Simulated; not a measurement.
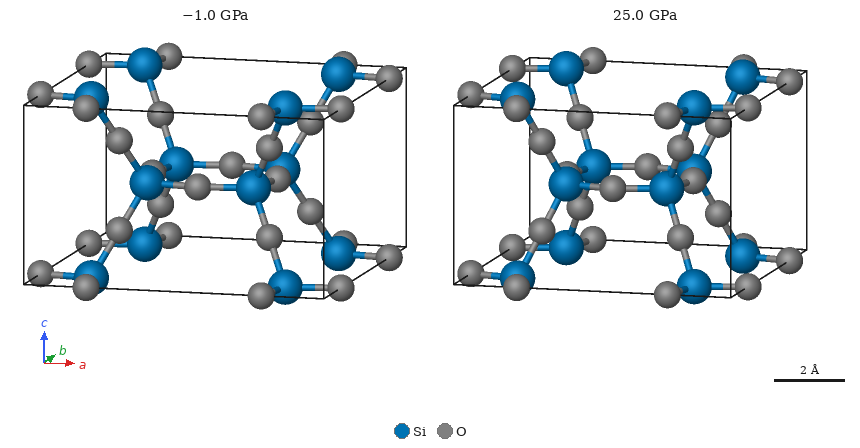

A crystal of SiO₂ (set up in I4/mmm), relaxed (cell and atoms) at several target pressures. The picture shows the first and the last member. Style: ball-and-stick. Shown: the conventional cell (2 times the calculation's cell), slightly off an axis. Lengths and directions refer to the drawn axes.

Computed with an electronic-structure code: DFT r2SCAN, scalar-relativistic, plane waves, PAW. Settings: plane-wave cutoff 500 eV; k-point mesh 6 × 6 × 6; occupations gaussian; smearing width 0.02 eV; no spin polarisation; cell and atoms relaxed; force threshold 0.008 eV/Å.

```tsv
pressure (GPa)	volume (Å³/atom)	a (Å)	c (Å)	band gap (eV)
−1.0	17.544	8.965	5.239	6.06
0.0	17.417	8.939	5.231	6.08
1.0	17.293	8.913	5.224	6.09
4.0	?	?	?	?
12.0	16.107	8.636	5.184	6.06
25.0	14.925	8.275	5.232	5.77
```

Fill in the missing row.

Murnaghan's form V = V₀(1 + B′P/B₀)^(−1/B′), with V₀ = 17.417 Å³ from the row at zero pressure, fits the other rows with B₀ = 145 GPa and B′ = 1.42 (largest miss 0.006 Å³). At 4.0 GPa it gives 17.417 × (1 + 1.42 × 4.0/145)^(−1/1.42) = 16.952 Å³ per atom. The calculation gives 16.941 Å³/atom (a = 8.835 Å, c = 5.208 Å). The estimate is 0.011 Å³/atom too high. For the gap a parabola through the rows −1.0, 0.0, 1.0 gives 6.06 eV, and the calculation 6.10 eV (semilocal gaps, lower than measured ones as a rule). From the first member to the last: O–Si 1.605 → 1.535 Å.

The whole series:

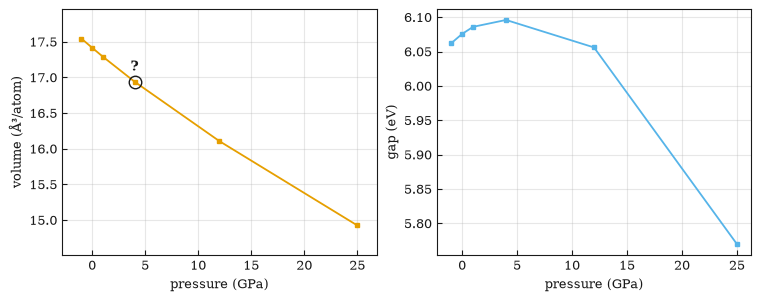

Whether another phase lies lower wasn't checked.

Time and hardware: 6 of the runs behind this (inputs of 12 atoms) took 48 s to 3.3 min of wall time each (median 2.9 min), on 2 threads of Intel Xeon 6975P-C (Granite Rapids) or Intel Xeon at 2.5 GHz (Skylake/Cascade Lake). Of these: r2SCAN cell relaxation, 48 s. Launch command: `dft run input.yaml --threads 2 --pin off --max-ram 5120MiB --backend cpu --events-out ev --progress --plain --runs-dir out`. The hosts were shared with other jobs. The program was a development build.
